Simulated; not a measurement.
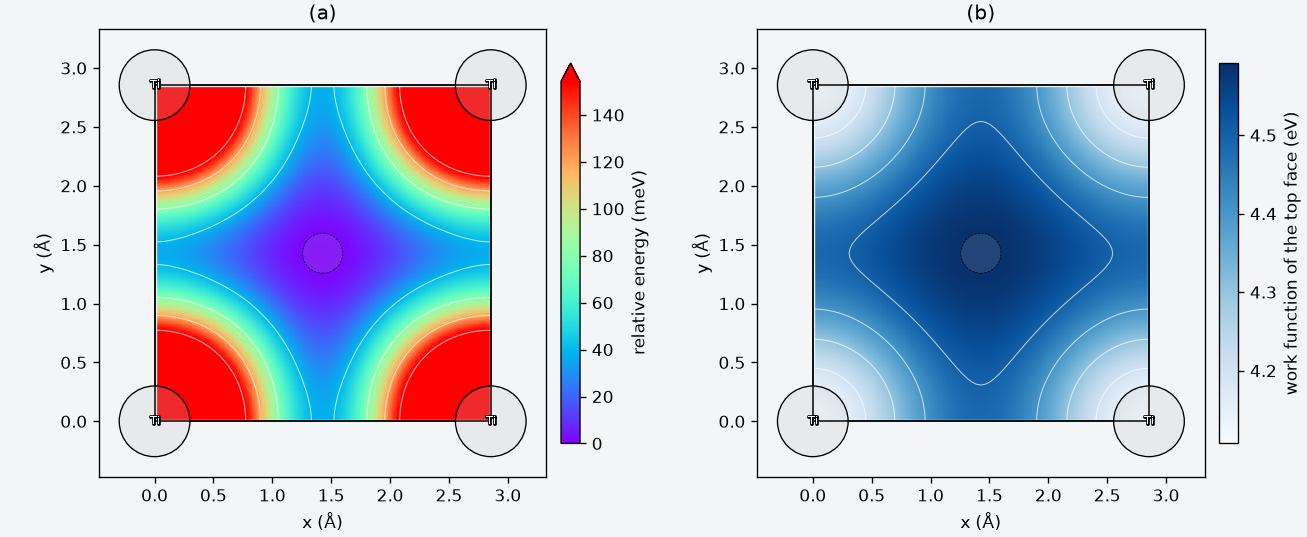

Cl on a Ti(100) slab cut from the Fm-3m phase, its upper half relaxed before the scan (12 atoms of substrate and one adsorbate in a 2 × 2 cell). 
- Cl is moved over the surface cell at a fixed height above a rigid substrate; the origin of the map has the adsorbate above Ti9; the height is held at 2.20 Å.
- Places are given modulo a cell vector. The map is drawn in real space over the plane of the surface.
- Grid: 6 × 6 points; 10 points were computed and 26 follow by symmetry.
- Places are given in fractions of the 1 × 1 surface cell.
- All energies are given in meV relative to the lowest grid point.
- The runs have no spin polarisation, so an open-shell adsorbate far from the surface lies too high. At a fixed height the lowest place need not be the adsorption site.
- Method: DFT PBE+D3(BJ), scalar-relativistic, plane waves, PAW. Settings: cutoff 420 eV, k-mesh 5×5×1, gaussian smearing 0.1 eV, no spin polarisation.

Panel (a) is the energy and panel (b) the computed work function of the top face on the same grid.

Drawn: a smooth colour map with a few white contour lines, labelled circles for the atoms of the top layer and small ones for the second layer, the outline of one cell of the plane, one colour for all values above the top of the scale. Between grid points the surface is interpolated.

**How does the work function of the top face vary over the map, and what is it at the lowest grid point?**

It runs from 4.11 eV at the top site over a surface Ti atom, (0/6, 0/6) of the cell vectors to 4.59 eV at a fourfold hollow over a second-layer Ti atom, (3/6, 3/6) of the cell vectors. At the lowest grid point, a fourfold hollow over a second-layer Ti atom, (3/6, 3/6) of the cell vectors, it is 4.59 eV.

PAW datasets: the set soft_1.

Time and hardware: the run behind this (13 atoms in its input) took 15 min of wall time on 2 threads of Intel Xeon at 2.5 GHz (Skylake/Cascade Lake). The command was `dft run input.yaml --threads 2 --pin off --max-ram 6144MiB --backend cpu --events-out ev --progress --plain --runs-dir out`. The host was shared, and the program was a development build.
